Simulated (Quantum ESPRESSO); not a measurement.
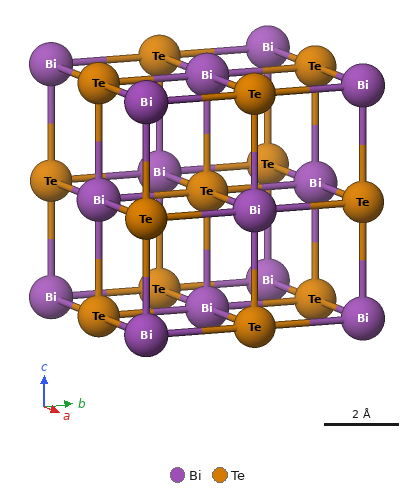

*The input geometry (ball-and-stick view of the cell 4 times as large as that of the calculation, set on its symmetry axes, seen slightly off an axis).*

Near neighbours in the crystal (not all of them lie inside the picture): Bi has 6 Te at 3.23 to 3.24 Å; Te has 6 Bi at 3.23 to 3.24 Å.

## Electronic-structure run, with input and output: BiTe

- system: BiTe (Fm-3m, 2 atoms in the cell)
- method: Kohn-Sham DFT of a periodic cell, PBEsol, PseudoDojo 0.4.1 SR PBEsol standard, no spin polarisation (Quantum ESPRESSO 7.5)

The structure derives from an entry of the Crystallography Open Database.

What the program printed
```
This program is part of the open-source Quantum ESPRESSO suite
     for quantum simulation of materials; please cite
         "P. Giannozzi et al., J. Phys.:Condens. Matter 21 395502 (2009);
         "P. Giannozzi et al., J. Phys.:Condens. Matter 29 465901 (2017);
         "P. Giannozzi et al., J. Chem. Phys. 152 154105 (2020);
          URL
     in publications or presentations arising from this work. More details at

     Message from routine setup:
     using ibrav=0 with symmetry is DISCOURAGED, use correct ibrav instead

     K-points division:     npool     =       2
     Subspace diagonalization in iterative solution of the eigenvalue problem:
     a serial algorithm will be used

     G-vector sticks info
     --------------------
     sticks:   dense  smooth     PW     G-vecs:    dense   smooth      PW
     Sum        1651    1651    475                44375    44375    6855

     Using Slab Decomposition

     bravais-lattice index     =            0
     lattice parameter (alat)  =       8.6455  a.u.
     unit-cell volume          =     456.9298 (a.u.)^3
     number of atoms/cell      =            2
     number of atomic types    =            2
     number of electrons       =        31.00
     number of Kohn-Sham states=           23
     kinetic-energy cutoff     =      80.0000  Ry
     charge density cutoff     =     320.0000  Ry
     scf convergence threshold =      4.0E-10
     mixing beta               =       0.5000
     number of iterations used =            8  plain     mixing
     Exchange-correlation= PBESOL
                           (   1   4  10   8   0   0   0)

     celldm(1)=   8.645461  celldm(2)=   0.000000  celldm(3)=   0.000000
     celldm(4)=   0.000000  celldm(5)=   0.000000  celldm(6)=   0.000000

     crystal axes: (cart. coord. in units of alat)
               a(1) = (   0.000000   0.707107   0.707107 )
               a(2) = (   0.707107   0.000000   0.707107 )
               a(3) = (   0.707107   0.707107   0.000000 )

     reciprocal axes: (cart. coord. in units 2 pi/alat)
               b(1) = ( -0.707107  0.707107  0.707107 )
               b(2) = (  0.707107 -0.707107  0.707107 )
               b(3) = (  0.707107  0.707107 -0.707107 )

     PseudoPot. # 1 for Bi read from file:
     Bi.upf
     Pseudo is Norm-conserving + core correction, Zval = 15.0
     Generated using ONCVPSP code by D. R. Hamann
     Using radial grid of 1472 points,  6 beta functions with:
                l(1) =   0
                l(2) =   0
                l(3) =   1
                l(4) =   1
                l(5) =   2
                l(6) =   2

     PseudoPot. # 2 for Te read from file:
     Te.upf
     Pseudo is Norm-conserving + core correction, Zval = 16.0
     Generated using ONCVPSP code by D. R. Hamann
     Using radial grid of 1294 points,  6 beta functions with:
                l(1) =   0
                l(2) =   0
                l(3) =   1
                l(4) =   1
                l(5) =   2
                l(6) =   2

     atomic species   valence    mass     pseudopotential
     Bi               15.00   208.98040     Bi( 1.00)
     Te               16.00   127.60000     Te( 1.00)

     48 Sym. Ops., with inversion, found

   Cartesian axes

     site n.     atom                  positions (alat units)
         1        Bi     tau(   1) = (   0.0000000   0.0000000   0.0000000  )
         2        Te     tau(   2) = (   0.7071068   0.7071068   0.7071068  )

     number of k points=    20  Fermi-Dirac smearing, width (Ry)=  0.0037
                       cart. coord. in units 2pi/alat
        k(    1) = (   0.0000000   0.0000000   0.0000000), wk =   0.0058309
        k(    2) = (   0.1010153   0.1010153  -0.1010153), wk =   0.0466472
        k(    3) = (   0.2020305   0.2020305  -0.2020305), wk =   0.0466472
        k(    4) = (   0.3030458   0.3030458  -0.3030458), wk =   0.0466472
        k(    5) = (   0.2020305  -0.0000000   0.0000000), wk =   0.0349854
        k(    6) = (   0.3030458   0.1010153  -0.1010153), wk =   0.1399417
        k(    7) = (   0.4040610   0.2020305  -0.2020305), wk =   0.1399417
        k(    8) = (  -0.2020305  -0.4040610   0.4040610), wk =   0.1399417
        k(    9) = (  -0.1010153  -0.3030458   0.3030458), wk =   0.1399417
        k(   10) = (  -0.0000000  -0.2020305   0.2020305), wk =   0.0699708
        k(   11) = (   0.4040610  -0.0000000   0.0000000), wk =   0.0349854
        k(   12) = (   0.5050763   0.1010153  -0.1010153), wk =   0.1399417
        k(   13) = (  -0.1010153  -0.5050763   0.5050763), wk =   0.1399417
        k(   14) = (   0.0000000  -0.4040610   0.4040610), wk =   0.0699708
        k(   15) = (   0.6060915  -0.0000000   0.0000000), wk =   0.0349854
        k(   16) = (  -0.0000000  -0.6060915   0.6060915), wk =   0.0699708
        k(   17) = (   0.4040610   0.2020305   0.0000000), wk =   0.1399417
        k(   18) = (  -0.2020305  -0.4040610   0.6060915), wk =   0.2798834
        k(   19) = (  -0.1010153  -0.5050763   0.7071068), wk =   0.1399417
        k(   20) = (   0.0000000  -0.4040610   0.6060915), wk =   0.1399417

     Dense  grid:    44375 G-vectors     FFT dimensions: (  50,  50,  50)

     Initial potential from superposition of free atoms

     starting charge      30.9990, renormalised to      31.0000
     Starting wfcs are   18 randomized atomic wfcs +    5 random wfcs

     Self-consistent Calculation

     iteration #  1     ecut=    80.00 Ry     beta= 0.50
     Davidson diagonalization with overlap
     ethr =  1.00E-02,  avg # of iterations =  5.3

     Threshold (ethr) on eigenvalues was too large:
     Diagonalizing with lowered threshold

     Davidson diagonalization with overlap
     ethr =  3.28E-05,  avg # of iterations =  6.2

     total energy              =    -373.22276932 Ry
     estimated scf accuracy    <       0.01009495 Ry

     iteration #  2     ecut=    80.00 Ry     beta= 0.50
     Davidson diagonalization with overlap
     ethr =  3.26E-05,  avg # of iterations =  2.0

     total energy              =    -373.22477869 Ry
     estimated scf accuracy    <       0.00167529 Ry

     iteration #  3     ecut=    80.00 Ry     beta= 0.50
     Davidson diagonalization with overlap
     ethr =  5.40E-06,  avg # of iterations =  2.6

     total energy              =    -373.22503607 Ry
     estimated scf accuracy    <       0.00026691 Ry

     iteration #  4     ecut=    80.00 Ry     beta= 0.50
     Davidson diagonalization with overlap
     ethr =  8.61E-07,  avg # of iterations =  1.1

     total energy              =    -373.22504560 Ry
     estimated scf accuracy    <       0.00000523 Ry

     iteration #  5     ecut=    80.00 Ry     beta= 0.50
     Davidson diagonalization with overlap
     ethr =  1.69E-08,  avg # of iterations =  2.0

     total energy              =    -373.22504628 Ry
     estimated scf accuracy    <       0.00000028 Ry

     iteration #  6     ecut=    80.00 Ry     beta= 0.50
     Davidson diagonalization with overlap
     ethr =  8.92E-10,  avg # of iterations =  2.2

     total energy              =    -373.22504633 Ry
     estimated scf accuracy    <       0.00000001 Ry

     iteration #  7     ecut=    80.00 Ry     beta= 0.50
     Davidson diagonalization with overlap
     ethr =  3.54E-11,  avg # of iterations =  2.6

     total energy              =    -373.22504634 Ry
     estimated scf accuracy    <          3.0E-09 Ry

     iteration #  8     ecut=    80.00 Ry     beta= 0.50
     Davidson diagonalization with overlap
     ethr =  9.52E-12,  avg # of iterations =  2.0

     End of self-consistent calculation

          k = 0.0000 0.0000 0.0000 (  5577 PWs)   bands (ev):

   -27.3239 -27.3239 -27.3234 -27.3234 -27.3234 -13.1919 -13.1919 -13.1884
   -13.1884 -13.1884  -3.6597   1.7206   7.3548   7.3548   7.3548  12.0433
    12.0433  12.0433  14.5388  14.5388  14.5388  15.8638  16.4310

          k = 0.1010 0.1010-0.1010 (  5555 PWs)   bands (ev):

   -27.3238 -27.3238 -27.3233 -27.3233 -27.3233 -13.1928 -13.1928 -13.1881
   -13.1873 -13.1873  -3.4777   1.2831   7.4134   7.4134   7.5206  11.2489
    11.3816  11.3816  14.3830  14.9120  14.9120  17.0158  17.6115

          k = 0.2020 0.2020-0.2020 (  5516 PWs)   bands (ev):

   -27.3238 -27.3238 -27.3232 -27.3230 -27.3230 -13.1951 -13.1951 -13.1873
   -13.1843 -13.1843  -2.9422   0.2474   7.6075   7.6075   7.8432  10.0472
    10.2512  10.2512  14.9191  15.9684  15.9684  18.9913  19.8010

          k = 0.3030 0.3030-0.3030 (  5522 PWs)   bands (ev):

   -27.3238 -27.3238 -27.3231 -27.3228 -27.3228 -13.1971 -13.1971 -13.1868
   -13.1819 -13.1819  -2.0973  -0.9469   7.9049   7.9049   8.1812   9.1755
     9.3902   9.3902  16.3869  17.5825  17.5825  18.4757  19.9122

          k = 0.2020-0.0000 0.0000 (  5529 PWs)   bands (ev):

   -27.3238 -27.3238 -27.3234 -27.3232 -27.3232 -13.1947 -13.1911 -13.1891
   -13.1865 -13.1865  -3.4199   1.2179   7.0055   7.0055   8.2848   9.9261
    12.2134  12.2134  13.6235  15.4892  15.4892  16.3370  16.8221

          k = 0.3030 0.1010-0.1010 (  5517 PWs)   bands (ev):

   -27.3238 -27.3237 -27.3234 -27.3230 -27.3230 -13.1973 -13.1918 -13.1888
   -13.1845 -13.1838  -3.0127   0.5226   6.8411   6.8805   7.8807   9.8617
    11.6818  11.7580  13.5931  16.3829  16.6104  17.6430  18.0581

          k = 0.4041 0.2020-0.2020 (  5528 PWs)   bands (ev):

   -27.3238 -27.3237 -27.3232 -27.3229 -27.3228 -13.1989 -13.1942 -13.1871
   -13.1829 -13.1814  -2.2927  -0.5216   6.8920   6.9953   7.1176  10.4887
    10.7891  10.7955  14.5734  17.7365  18.1790  18.4693  19.5758

          k =-0.2020-0.4041 0.4041 (  5529 PWs)   bands (ev):

   -27.3238 -27.3237 -27.3231 -27.3229 -27.3228 -13.1983 -13.1961 -13.1859
   -13.1823 -13.1814  -1.6899  -1.2402   6.3319   7.4733   7.5715   9.8797
     9.9121  11.3516  16.2223  16.6971  17.4723  19.3085  20.4447

          k =-0.1010-0.3030 0.3030 (  5503 PWs)   bands (ev):

   -27.3238 -27.3237 -27.3232 -27.3230 -27.3229 -13.1962 -13.1958 -13.1865
   -13.1838 -13.1828  -2.5509  -0.2203   6.2255   8.0516   8.2281   9.3727
     9.4384  12.0967  14.9665  15.9203  18.0768  18.1827  19.0336

          k =-0.0000-0.2020 0.2020 (  5537 PWs)   bands (ev):

   -27.3238 -27.3238 -27.3233 -27.3232 -27.3231 -13.1948 -13.1933 -13.1877
   -13.1864 -13.1848  -3.1807   0.7280   6.6305   7.9149   8.1270   9.9564
    10.1055  12.3536  14.2987  15.0431  16.3729  16.8058  19.1878

          k = 0.4041-0.0000 0.0000 (  5517 PWs)   bands (ev):

   -27.3239 -27.3236 -27.3235 -27.3229 -27.3229 -13.2011 -13.1905 -13.1892
   -13.1822 -13.1822  -2.7649   0.4277   6.3588   6.3588   6.4619  11.3969
    12.6379  12.7673  12.7673  17.1160  17.4931  17.7764  17.7764

          k = 0.5051 0.1010-0.1010 (  5524 PWs)   bands (ev):

   -27.3240 -27.3236 -27.3235 -27.3227 -27.3227 -13.2030 -13.1900 -13.1898
   -13.1807 -13.1800  -2.2474  -0.1339   5.4257   6.2614   6.2918  12.2771
    12.4254  12.6920  12.9481  18.1951  18.7737  19.0540  19.2027

          k =-0.1010-0.5051 0.5051 (  5512 PWs)   bands (ev):

   -27.3239 -27.3236 -27.3232 -27.3228 -27.3227 -13.2019 -13.1923 -13.1873
   -13.1815 -13.1800  -1.5892  -0.9541   4.9797   6.5753   6.6370  11.4157
    11.4189  13.4476  14.1419  17.0786  17.9428  19.7337  21.0406

          k = 0.0000-0.4041 0.4041 (  5516 PWs)   bands (ev):

   -27.3239 -27.3236 -27.3230 -27.3230 -27.3229 -13.1987 -13.1949 -13.1841
   -13.1840 -13.1819  -1.8872  -0.8102   5.2440   7.2717   7.3403  10.2857
    10.3619  13.4021  15.7089  16.1458  16.5654  18.3621  20.8225

          k = 0.6061-0.0000 0.0000 (  5526 PWs)   bands (ev):

   -27.3241 -27.3236 -27.3235 -27.3226 -27.3226 -13.2063 -13.1917 -13.1876
   -13.1785 -13.1785  -2.0341  -0.0335   4.5008   5.9290   5.9290  12.1247
    13.3719  13.3719  14.2239  18.4495  18.4606  20.4649  20.4696

          k =-0.0000-0.6061 0.6061 (  5508 PWs)   bands (ev):

   -27.3241 -27.3235 -27.3235 -27.3226 -27.3226 -13.2056 -13.1906 -13.1888
   -13.1789 -13.1785  -1.7834  -0.3646   4.3286   6.0356   6.0613  12.4265
    12.8160  13.0062  14.6127  18.3633  19.1142  19.5984  19.9324

          k = 0.4041 0.2020 0.0000 (  5524 PWs)   bands (ev):

   -27.3239 -27.3237 -27.3233 -27.3229 -27.3229 -13.1996 -13.1922 -13.1884
   -13.1823 -13.1823  -2.5278  -0.0506   5.9540   6.6915   7.4388  10.5468
    11.0122  12.8145  13.7511  17.0827  17.4540  18.5869  18.8411

          k =-0.2020-0.4041 0.6061 (  5529 PWs)   bands (ev):

   -27.3239 -27.3236 -27.3231 -27.3229 -27.3227 -13.2002 -13.1937 -13.1862
   -13.1831 -13.1803  -1.7995  -0.8588   5.6097   5.8856   8.0715   9.6036
    12.0028  12.7614  14.6843  16.4637  18.2536  19.0719  20.5133

          k =-0.1010-0.5051 0.7071 (  5513 PWs)   bands (ev):

   -27.3240 -27.3235 -27.3234 -27.3228 -27.3226 -13.2038 -13.1903 -13.1892
   -13.1809 -13.1785  -1.8033  -0.5043   4.7409   5.5125   7.0212  11.2362
    12.9151  13.7738  13.8349  17.1963  18.7826  20.0182  20.4752

          k = 0.0000-0.4041 0.6061 (  5533 PWs)   bands (ev):

   -27.3240 -27.3235 -27.3231 -27.3229 -27.3226 -13.2020 -13.1923 -13.1862
   -13.1835 -13.1786  -1.4012  -1.0239   4.7891   5.3766   7.9171   9.9803
    13.1089  13.9561  14.5141  15.6622  19.2472  19.4152  20.2680

     the Fermi energy is     9.9010 ev

!    total energy              =    -373.22504634 Ry
     estimated scf accuracy    <          8.2E-11 Ry
     smearing contrib. (-TS)   =      -0.00156090 Ry
     internal energy E=F+TS    =    -373.22348544 Ry

     The total energy is F=E-TS. E is the sum of the following terms:
     one-electron contribution =    -145.24743999 Ry
     hartree contribution      =      86.83847617 Ry
     xc contribution           =     -91.66119171 Ry
     ewald contribution        =    -223.15332992 Ry

     convergence has been achieved in   8 iterations

     Forces acting on atoms (cartesian axes, Ry/au):

     atom    1 type  1   force =     0.00000000    0.00000000   -0.00000000
     atom    2 type  2   force =    -0.00000000    0.00000000    0.00000000

     Total force =     0.000000     Total SCF correction =     0.000000

     Computing stress (Cartesian axis) and pressure

          total   stress  (Ry/bohr**3)                   (kbar)     P=      -15.04
  -0.00010223   0.00000000   0.00000000          -15.04        0.00        0.00
   0.00000000  -0.00010223   0.00000000            0.00      -15.04        0.00
   0.00000000   0.00000000  -0.00010223            0.00        0.00      -15.04

=------------------------------------------------------------------------------=
   JOB DONE.
=------------------------------------------------------------------------------=
```

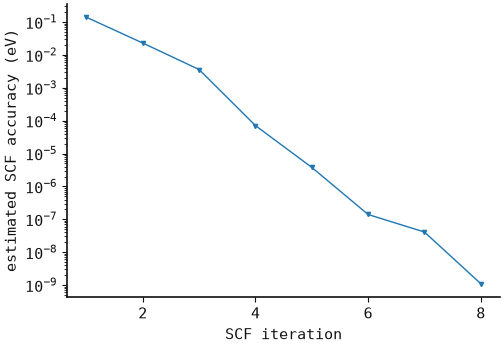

*Convergence of the self-consistent field: estimated SCF accuracy against the iteration.*

The field takes 8 iterations in all.

The run was set up as follows.

Input
```
&CONTROL
  calculation = 'scf'
  prefix = 'pwscf'
  outdir = './tmp'
  pseudo_dir = './pseudo'
  tprnfor = .true.
  tstress = .true.
  disk_io = 'low'
/
&SYSTEM
  ibrav = 0
  nat = 2
  ntyp = 2
  ecutwfc = 80
  nbnd = 23
  occupations = 'smearing'
  smearing = 'fd'
  degauss = 0.00367493
/
&ELECTRONS
  conv_thr = 4d-10
  electron_maxstep = 120
  mixing_beta = 0.5
/
ATOMIC_SPECIES
Bi   208.9804 Bi.upf
Te   127.6000 Te.upf
CELL_PARAMETERS angstrom
   0.0000000000    3.2350000000    3.2350000000
   3.2350000000    0.0000000000    3.2350000000
   3.2350000000    3.2350000000    0.0000000000
ATOMIC_POSITIONS crystal
Bi     0.0000000000    0.0000000000    0.0000000000
Te     0.5000000000    0.5000000000    0.5000000000
K_POINTS automatic
7 7 7 0 0 0
```

File bands.in
```
&CONTROL
  calculation = 'bands'
  prefix = 'pwscf'
  outdir = './tmp'
  pseudo_dir = './pseudo'
  disk_io = 'low'
  verbosity = 'high'
/
&SYSTEM
  ibrav = 0
  nat = 2
  ntyp = 2
  ecutwfc = 80
  nbnd = 23
  occupations = 'smearing'
  smearing = 'fd'
  degauss = 0.00367493
/
&ELECTRONS
  conv_thr = 1d-08
  electron_maxstep = 120
  mixing_beta = 0.5
  diago_full_acc = .true.
  startingwfc = 'random'
/
ATOMIC_SPECIES
Bi   208.9804 Bi.upf
Te   127.6000 Te.upf
CELL_PARAMETERS angstrom
   0.0000000000    3.2350000000    3.2350000000
   3.2350000000    0.0000000000    3.2350000000
   3.2350000000    3.2350000000    0.0000000000
ATOMIC_POSITIONS crystal
Bi     0.0000000000    0.0000000000    0.0000000000
Te     0.5000000000    0.5000000000    0.5000000000
K_POINTS crystal
60
 0.0000000000  0.0000000000  0.0000000000 1
 0.0625000000  0.0000000000  0.0625000000 1
 0.1250000000  0.0000000000  0.1250000000 1
 0.1875000000  0.0000000000  0.1875000000 1
 0.2500000000  0.0000000000  0.2500000000 1
 0.3125000000  0.0000000000  0.3125000000 1
 0.3750000000  0.0000000000  0.3750000000 1
 0.4375000000  0.0000000000  0.4375000000 1
 0.5000000000  0.0000000000  0.5000000000 1
 0.5000000000  0.0625000000  0.5625000000 1
 0.5000000000  0.1250000000  0.6250000000 1
 0.5000000000  0.1875000000  0.6875000000 1
 0.5000000000  0.2500000000  0.7500000000 1
 0.4375000000  0.3125000000  0.7500000000 1
 0.3750000000  0.3750000000  0.7500000000 1
 0.3375000000  0.3375000000  0.6750000000 1
 0.3000000000  0.3000000000  0.6000000000 1
 0.2625000000  0.2625000000  0.5250000000 1
 0.2250000000  0.2250000000  0.4500000000 1
 0.1875000000  0.1875000000  0.3750000000 1
 0.1500000000  0.1500000000  0.3000000000 1
 0.1125000000  0.1125000000  0.2250000000 1
 0.0750000000  0.0750000000  0.1500000000 1
 0.0375000000  0.0375000000  0.0750000000 1
 0.0000000000  0.0000000000  0.0000000000 1
 0.0625000000  0.0625000000  0.0625000000 1
 0.1250000000  0.1250000000  0.1250000000 1
 0.1875000000  0.1875000000  0.1875000000 1
 0.2500000000  0.2500000000  0.2500000000 1
 0.3125000000  0.3125000000  0.3125000000 1
 0.3750000000  0.3750000000  0.3750000000 1
 0.4375000000  0.4375000000  0.4375000000 1
 0.5000000000  0.5000000000  0.5000000000 1
 0.5250000000  0.4500000000  0.5250000000 1
 0.5500000000  0.4000000000  0.5500000000 1
 0.5750000000  0.3500000000  0.5750000000 1
 0.6000000000  0.3000000000  0.6000000000 1
 0.6250000000  0.2500000000  0.6250000000 1
 0.5833333333  0.2500000000  0.6666666667 1
 0.5416666667  0.2500000000  0.7083333333 1
 0.5000000000  0.2500000000  0.7500000000 1
 0.5000000000  0.2857142857  0.7142857143 1
 0.5000000000  0.3214285714  0.6785714286 1
 0.5000000000  0.3571428571  0.6428571429 1
 0.5000000000  0.3928571429  0.6071428571 1
 0.5000000000  0.4285714286  0.5714285714 1
 0.5000000000  0.4642857143  0.5357142857 1
 0.5000000000  0.5000000000  0.5000000000 1
 0.4821428571  0.4821428571  0.5357142857 1
 0.4642857143  0.4642857143  0.5714285714 1
 0.4464285714  0.4464285714  0.6071428571 1
 0.4285714286  0.4285714286  0.6428571429 1
 0.4107142857  0.4107142857  0.6785714286 1
 0.3928571429  0.3928571429  0.7142857143 1
 0.3750000000  0.3750000000  0.7500000000 1
 0.6250000000  0.2500000000  0.6250000000 1
 0.5937500000  0.1875000000  0.5937500000 1
 0.5625000000  0.1250000000  0.5625000000 1
 0.5312500000  0.0625000000  0.5312500000 1
 0.5000000000  0.0000000000  0.5000000000 1
```

Command:
```bash
OMP_NUM_THREADS=1 mpirun -n 2 pw.x -nk 2 -in pw.in > pw.out
OMP_NUM_THREADS=1 mpirun -n 2 pw.x -nk 2 -in bands.in > bands.out
```

Key numbers

```json
{"quantity": "outcome", "value": "converged"}
{"quantity": "space group (tolerance 0.01 Å)", "value": "Fm-3m (225)"}
{"quantity": "electrons treated", "value": "31"}
{"quantity": "free energy", "value": "−5077.9854 eV"}
{"quantity": "Fermi energy of the self-consistent step", "value": "9.901 eV"}
{"quantity": "gap on the k-point mesh", "value": "none (metallic)"}
{"quantity": "pressure", "value": "−1.50 GPa"}
{"quantity": "largest force (length of the vector)", "value": "under 0.001 eV/Å"}
{"quantity": "hardware", "value": "2 threads of Arm Neoverse V2, 24 GiB of memory available, shared host"}
{"quantity": "wall time", "value": "76 s (CPU time 2.5 min)"}
{"quantity": "peak memory", "value": "0.24 GiB"}
```

Spin–orbit coupling is left out, which matters for Bi.
